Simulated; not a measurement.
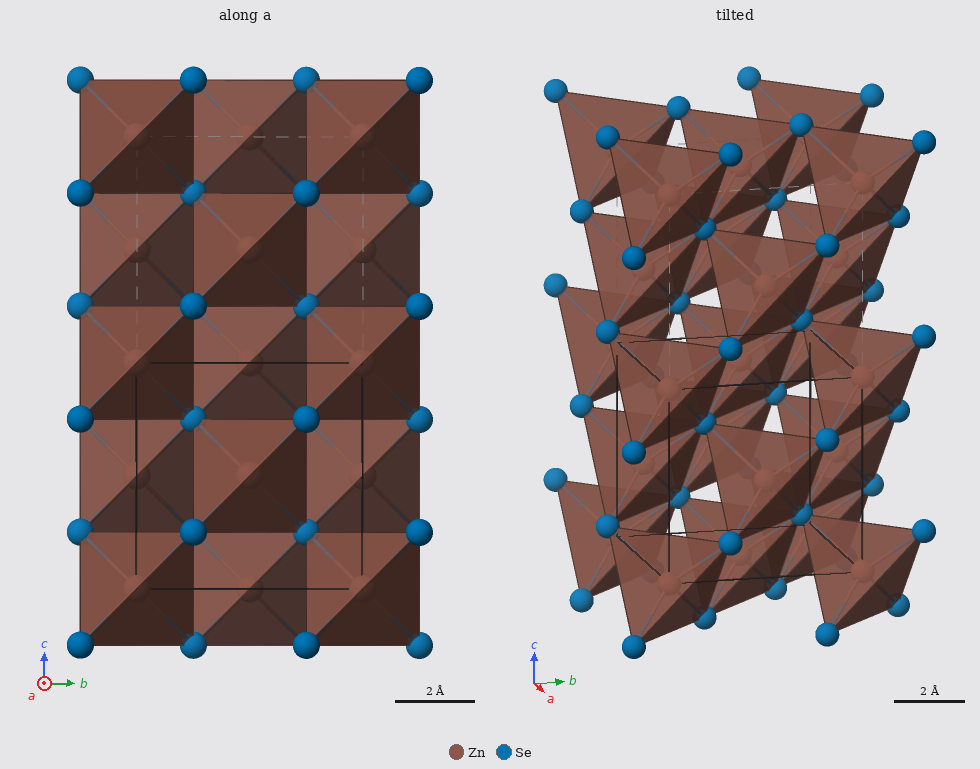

The crystal in a polyhedral representation, seen along the a axis and slightly off an axis. The structure is repeated 1×1×2 times; solid lines mark one drawn cell (a repeat of the simulation cell). Some neighbours outside the box are added.

ZnSe, a = 5.73 Å, b = 5.73 Å, c = 5.73 Å, α = 90.06°, β = 89.94°, γ = 90.06°.

Theory: DFT PBE, scalar-relativistic, plane waves, PAW. Numerical settings: plane waves to 420 eV, k-points about 0.24 Å⁻¹ apart, Gaussian smearing of 0.02 eV, no spin polarisation.

### Is the electronic structure metallic or gapped?

A semiconductor at this level, with a gap of 1.16 eV, direct.

### State the hydrostatic pressure.

The computed pressure is 0.1 GPa, close to zero.

It goes back to a structure based on an entry of the Materials Project. The cell was then strained or its atoms displaced on purpose. An electronic-structure calculation with the program was run on it.

The PBE single point behind this (2 atoms in its input) took 5.8 s of wall time on 4 threads of Arm Neoverse V2, with a peak memory of 0.49 GiB. The host was shared, and the program was a development build.
